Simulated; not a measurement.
Run report: BaCu$_{13}$, single-point calculation (part 1 of 2)

BaCu$_{13}$ (Fm-3c, 28 atoms in the cell), computed with DFT PBE, scalar-relativistic, plane waves, PAW, no spin polarisation.

The structure derives from a Materials Project entry. It belongs to a series of runs on one base structure; here: the database's cell and atoms. Figures and captions count atoms from 1; the log counts them from 0 in places.

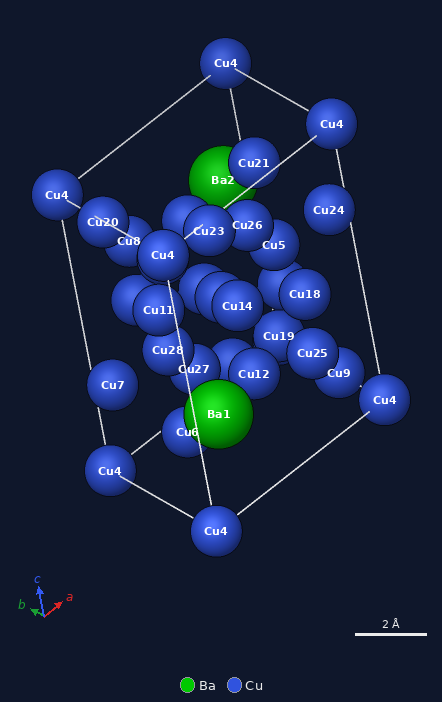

**Figure 1.** The structure as given in the input (spheres-only view of the cell of the calculation, seen slightly off an axis; atoms are numbered from 1 in the order of the input).

Results in brief:

- outcome: converged
- space group (tolerance 0.01 Å): Fm-3c (226)
- electrons treated: 514
- free energy: −184154.0423 eV
- Fermi energy: 15.106 eV
- gap on the k-point mesh: none (metallic)
- pressure: 4.49 GPa
- largest force (length of the vector): 0.118 eV/Å
- hardware: 4 threads of Arm Neoverse V1, 24 GiB of memory available, shared host
- wall time: 76 s (CPU time 5 min)
- peak memory: 3.1 GiB

The input:
```yaml
crystal:
  lattice:
    - [0.0, 5.8032954561, 5.8032954561]
    - [5.8032954561, 0.0, 5.8032954561]
    - [5.8032954561, 5.8032954561, 0.0]
  atoms:
    - { symbol: Ba, position: [0.25, 0.25, 0.25] }
    - { symbol: Ba, position: [0.75, 0.75, 0.75] }
    - { symbol: Cu, position: [0.5, 0.5, 0.5] }
    - { symbol: Cu, position: [0.0, 0.0, 0.0] }
    - { symbol: Cu, position: [0.79400094, 0.43491617, 0.56508383] }
    - { symbol: Cu, position: [0.29400094, 0.70599906, 0.06508383] }
    - { symbol: Cu, position: [0.06508383, 0.93491617, 0.29400094] }
    - { symbol: Cu, position: [0.29400094, 0.93491617, 0.70599906] }
    - { symbol: Cu, position: [0.93491617, 0.29400094, 0.06508383] }
    - { symbol: Cu, position: [0.93491617, 0.70599906, 0.29400094] }
    - { symbol: Cu, position: [0.06508383, 0.29400094, 0.70599906] }
    - { symbol: Cu, position: [0.56508383, 0.43491617, 0.20599906] }
    - { symbol: Cu, position: [0.20599906, 0.43491617, 0.79400094] }
    - { symbol: Cu, position: [0.43491617, 0.20599906, 0.56508383] }
    - { symbol: Cu, position: [0.20599906, 0.79400094, 0.56508383] }
    - { symbol: Cu, position: [0.43491617, 0.56508383, 0.79400094] }
    - { symbol: Cu, position: [0.56508383, 0.79400094, 0.43491617] }
    - { symbol: Cu, position: [0.79400094, 0.20599906, 0.43491617] }
    - { symbol: Cu, position: [0.79400094, 0.56508383, 0.20599906] }
    - { symbol: Cu, position: [0.06508383, 0.70599906, 0.93491617] }
    - { symbol: Cu, position: [0.70599906, 0.29400094, 0.93491617] }
    - { symbol: Cu, position: [0.70599906, 0.93491617, 0.06508383] }
    - { symbol: Cu, position: [0.29400094, 0.06508383, 0.93491617] }
    - { symbol: Cu, position: [0.93491617, 0.06508383, 0.70599906] }
    - { symbol: Cu, position: [0.70599906, 0.06508383, 0.29400094] }
    - { symbol: Cu, position: [0.56508383, 0.20599906, 0.79400094] }
    - { symbol: Cu, position: [0.43491617, 0.79400094, 0.20599906] }
    - { symbol: Cu, position: [0.20599906, 0.56508383, 0.43491617] }
basis:
  ecutwfc: 420
kpoints:
  mp_grid: { grid: [6, 6, 6] }
hamiltonian:
  xc: pbe
scf:
  occupations: { method: gaussian, width: 0.1 }
output:
  forces: true
  stress: true
  eigenvalues: true
  populations: true
```

Launch command:
```bash
dft run input.yaml --threads 4 --pin off --max-ram 10240MiB --backend cpu --events-out ev --progress --plain --runs-dir out
```

The program's output:
```
Engine: dft, aarch64-unknown-linux-gnu
Pseudopotentials: kind: paw
Pseudopotential: Ba, paw, valence charge 10, recommended cutoff 420 eV (normal), Ba.paw
Pseudopotential: Cu, paw, valence charge 19, recommended cutoff 420 eV (normal), Cu.paw
Functional definition: PBE
  parameter kappa = 0.804
  parameter beta = 0.06672455060314922
  exchange = pbe_x(kappa = kappa, mu = beta*pi^2/3)
  correlation = pbe_c(beta = beta)
Crystal: 28 atoms, lattice volume = 390.890 Å³
Basis set: ecut = 420 eV, 7727 PW (Γ), exchange–correlation on 120×120×120 points (8 copies of the dense FFT grid, shifted against one another)
Bands: 309, of which v1, the nominal top of the filled ones, is band 257 counted from 1 (256 counted from 0)
Symmetry: 48 space group operations
Space group: Fm-3c (ITA 226), of the structure as read, at distance tolerance 7.3e-5 Å
k-points: 16 of 216
Non-local potential: Ba, projectors of the file, l = 0: 3, l = 1: 2, l = 2: 2, l = 3: 2
Non-local potential: Cu, projectors of the file, l = 0: 3, l = 1: 2, l = 2: 3, l = 3: 1
PAW form: soft (Blöchl's): semilocal exchange-correlation on the pseudo side does not see the compensation charge
PAW one-centre angular grid: Ba, 194 points (default); XC on 64 Gauss nodes
PAW one-centre angular grid: Cu, 590 points (default); XC on 64 Gauss nodes
Initial density: superposition of atomic densities (neutral atoms: chi_scale 0, normalization atom), corrected by the library's trained network
Initial wavefunctions: pseudopotential atomic-orbital guess
Functional: x = pbe(κ = 0.804, μ = 0.2195149727645171), c = pbe(β = 0.06672455060314922)
SCF iter   1: F=—  HF=-184154.051699 eV  |F-HF|=—  |Δ(HF+E_count)|=         —  Δρ=1.15e-3  dr2=7.35e-3  ethr=1.77e-3  ⟨swp⟩=5.0  Hψ=18832  notcnv=0  defer=434
preconditioner: auto → Kerker (q_TF=auto, 2.856 Å⁻¹)  [metal: Δε(μ)=0.004 eV  Ē_g=9.156 eV  σ=0.100 eV  W_gap=0.02  n_scr=168 (ndim 8)  ℏωp=32.9 eV  f_vac=0.000  D(μ)=7.91/eV (n_scr^D=58)]
SCF iter   2: F=—  HF=-184154.043069 eV  |F-HF|=—  |Δ(HF+E_count)|=   8.63e-3  Δρ=7.06e-4  dr2=4.37e-3  ethr=1.43e-6  ⟨swp⟩=3.1  Hψ=10524  notcnv=0  defer=465
SCF iter   3: F=—  HF=-184154.042658 eV  |F-HF|=—  |Δ(HF+E_count)|=   4.12e-4  Δρ=2.90e-4  dr2=6.56e-4  ethr=8.51e-7  ⟨swp⟩=2.0  Hψ=8175  notcnv=0  defer=465
SCF iter   4: F=—  HF=-184154.042562 eV  |F-HF|=—  |Δ(HF+E_count)|=   9.54e-5  Δρ=2.20e-4  dr2=2.00e-4  ethr=1.28e-7  ⟨swp⟩=2.0  Hψ=7110  notcnv=0  defer=465
SCF iter   5: F=—  HF=-184154.042493 eV  |F-HF|=—  |Δ(HF+E_count)|=   6.95e-5  Δρ=5.63e-5  dr2=2.82e-5  ethr=3.89e-8  ⟨swp⟩=2.0  Hψ=7616  notcnv=0  defer=465
SCF iter   6: F=—  HF=-184154.042288 eV  |F-HF|=—  |Δ(HF+E_count)|=   2.05e-4  Δρ=1.81e-5  dr2=2.11e-6  ethr=5.49e-9  ⟨swp⟩=2.0  Hψ=7873  notcnv=0  defer=465
SCF iter   7: F=—  HF=-184154.042288 eV  |F-HF|=—  |Δ(HF+E_count)|=   1.87e-7  Δρ=9.87e-6  dr2=1.18e-6  ethr=4.10e-10  ⟨swp⟩=2.0  Hψ=8380  notcnv=0  defer=465
SCF iter   8: F=—  HF=-184154.042288 eV  |F-HF|=—  |Δ(HF+E_count)|=   3.40e-7  Δρ=4.40e-6  dr2=1.12e-7  ethr=2.29e-10  ⟨swp⟩=2.0  Hψ=8188  notcnv=0  defer=465
SCF iter   9: F=-184154.042288 eV  HF=-184154.042288 eV  |F-HF|=4.90e-8  |Δ(HF+E_count)|=   2.90e-8  Δρ=3.91e-6  dr2=5.44e-8  ethr=1.95e-11  ⟨swp⟩=12.3  Hψ=26443  notcnv=0
SCF 1 converged in 9 iterations: F = -184154.042288 eV  dr2 = 5.44e-8
  greatest PAW one-centre occupation: 1.000 electrons in one spin orbital (limit 2), on the Cu atom at site 26 (counted from 0), in its partial waves of l = 0
```

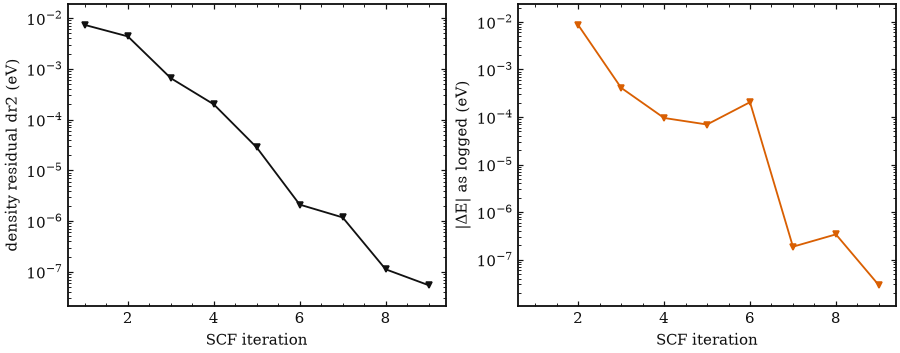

**Figure 2.** Convergence of the self-consistent field: density residual dr2 and size of the energy change against the SCF iteration. The residual falls at every step.

```
SCF converged after 9 iterations
Free energy (F): -184154.042288 eV
Harris-Foulkes:  -184154.042288 eV  (|F-HF|=4.90e-8)
Internal energy: -184154.002479 eV  (E = F + TS)
E sigma→0 (E₀):  -184154.022383 eV
Entropy (-TS):   -0.039809 eV (-1.422 meV/atom)
Fermi energy:    15.105630 eV
--- Per-component energies (eV) ---
  E_band       = -10168.129100
  E_kinetic    = 8148.276111
  E_local      = -128365.984865  (includes V_loc(G=0)·N_el)
  E_nonlocal   = 10241.125476
  E_hartree    = 57448.676829
  E_xc         = -2667.926440
  E_vxc        = -3280.322134  (∫ρ·V_xc dr)
  E_paw        = -53680.624522  (= ΣΔE_a)
  E_vpaw       = -11808.592918  (= ΣTr[D̂ρ^β])
  E_aug_tail   = 0.007237  (compensation charges beyond the density's cutoff)
  E_ewald      = -75277.552304
  E_smearing   = -0.039809  (= −TS)
  E_closure    = -0.000000  (closes the sum)
  Σ components = -184154.042288   (vs F -184154.042288, Δ=0.00e0)
--- Forces (eV/Å), atoms counted from 1 ---
  atom   1  Ba     0.00000000     0.00000000     0.00000000
  atom   2  Ba     0.00000000    -0.00000000    -0.00000000
  atom   3  Cu     0.00000000    -0.00000000    -0.00000000
  atom   4  Cu     0.00000000    -0.00000000    -0.00000000
  atom   5  Cu    -0.00000000     0.02442420     0.11558414
  atom   6  Cu    -0.11558414     0.02442420    -0.00000000
  atom   7  Cu     0.11558414     0.02442420    -0.00000000
  atom   8  Cu    -0.02442420     0.00000000     0.11558414
  atom   9  Cu     0.02442420     0.00000000     0.11558414
  atom  10  Cu     0.00000000     0.11558414    -0.02442420
  atom  11  Cu    -0.00000000    -0.11558414     0.02442420
  atom  12  Cu    -0.02442420    -0.11558414     0.00000000
  atom  13  Cu     0.11558414    -0.00000000    -0.02442420
  atom  14  Cu    -0.11558414     0.00000000    -0.02442420
  atom  15  Cu     0.02442420    -0.11558414     0.00000000
  atom  16  Cu     0.02442420     0.11558414    -0.00000000
  atom  17  Cu     0.11558414    -0.00000000     0.02442420
  atom  18  Cu    -0.02442420     0.11558414    -0.00000000
  atom  19  Cu    -0.11558414     0.00000000     0.02442420
  atom  20  Cu    -0.02442420    -0.00000000    -0.11558414
  atom  21  Cu     0.11558414    -0.02442420     0.00000000
  atom  22  Cu    -0.00000000    -0.11558414    -0.02442420
  atom  23  Cu     0.00000000     0.11558414     0.02442420
  atom  24  Cu    -0.11558414    -0.02442420    -0.00000000
  atom  25  Cu     0.02442420     0.00000000    -0.11558414
  atom  26  Cu     0.00000000     0.02442420    -0.11558414
  atom  27  Cu     0.00000000    -0.02442420     0.11558414
  atom  28  Cu     0.00000000    -0.02442420    -0.11558414
  max |Σ_I F_I| component: 1.39e-16 eV/Å
--- Stress (GPa, compression-positive) ---
        4.493073      -0.000000       0.000000
       -0.000000       4.493073       0.000000
        0.000000       0.000000       4.493073
  P = ⅓ Tr σ = 4.4931 GPa (44.931 kbar)
--- Band table (eV; the first three rows and the last of 16) ---
  k-point 0: bands = ["-97.9131", "-97.9131", "-97.5355", "-97.5295", "-97.5295", "-97.5295", "-97.5272", "-97.5272", "-97.5272", "-97.5267", ... 99 levels left out ..., "2.6052", "2.6052", "2.6052", "6.2034", "8.3374", "8.7679", "8.7679", "8.7679", "9.6224", "9.6224", "9.8909", "9.8909", "9.8909", "10.0242", "10.0242", "10.0242", "10.3297", "10.3399", "10.3399", "10.5551", "10.5551", "10.5551", "10.5720", "10.5720", "10.5720", "11.0533", "11.0630", "11.1871", "11.1871",
      "11.1871", "11.2069", "11.2069", "11.2069", "11.2949", "11.2949", "11.3731", "11.5017", "11.5017", "11.5017", "11.5065", "11.5065", "11.5065", "11.5478", "11.5739", "11.5739", "11.5933", "11.5933", "11.6103", "11.6103", "11.6103", "11.6325", "11.6325", "11.6325", "11.6497", "11.6497", "11.6497", "11.7063", "11.7063", "11.7063", "11.7989", "11.7989", "11.7989", "11.8438", "11.8438", "11.8438", "11.9663", "11.9799", "11.9799", "11.9799",
      "12.0418", "12.0418", "12.0427", "12.0427", "12.0427", "12.0508", "12.2263", "12.2366", "12.2366", "12.2510", "12.2510", "12.2510", "12.3563", "12.3563", "12.4090", "12.4090", "12.4090", "12.4422", "12.4422", "12.4422", "12.4489", "12.4489", "12.4489", "12.5389", "12.5389", "12.5389", "12.5429", "12.5429", "12.5429", "12.6006", "12.6006", "12.6366", "12.6366", "12.6366", "12.8389", "12.8389", "12.8972", "12.8972", "12.8972", "12.8989",
      "12.8989", "12.8989", "12.9890", "12.9890", "12.9890", "13.0193", "13.0193", "13.0193", "13.1222", "13.1222", "13.1549", "13.2281", "13.2281", "13.2281", "13.2766", "13.2766", "13.2766", "13.2830", "13.2830", "13.2830", "13.3381", "13.3381", "13.3381", "13.3860", "13.3860", "13.4637", "13.4637", "13.5262", "13.5262", "13.5262", "13.5379", "13.7188", "13.7188", "13.7188", "13.8594", "13.8594", "13.8594", "14.3128", "14.3857", "15.7800",
      "15.7800", "15.7800", "15.9224", "15.9224", "16.5225", "16.5225", "16.5225", "17.8162", "17.8162", "17.8162", "18.5017", "18.5017", "18.5081", "18.5081", "18.5081", "19.4653", "19.4653", "19.4653", "20.0022", "20.0022", "20.0022", "20.0539", "20.0539", "20.0539", "20.4991", "21.0407", "21.0980", "21.0980", "21.0980", "21.2850", "21.2850", "21.3649", "21.3649", "21.3649", "21.4441", "22.4561", "22.4561", "22.4561", "22.7758", "22.7758",
      "23.8435", "23.8435", "23.8435", "23.9255", "23.9255", "23.9255", "24.0398", "24.0398", "24.0398", "24.1542", "24.4805"]
```
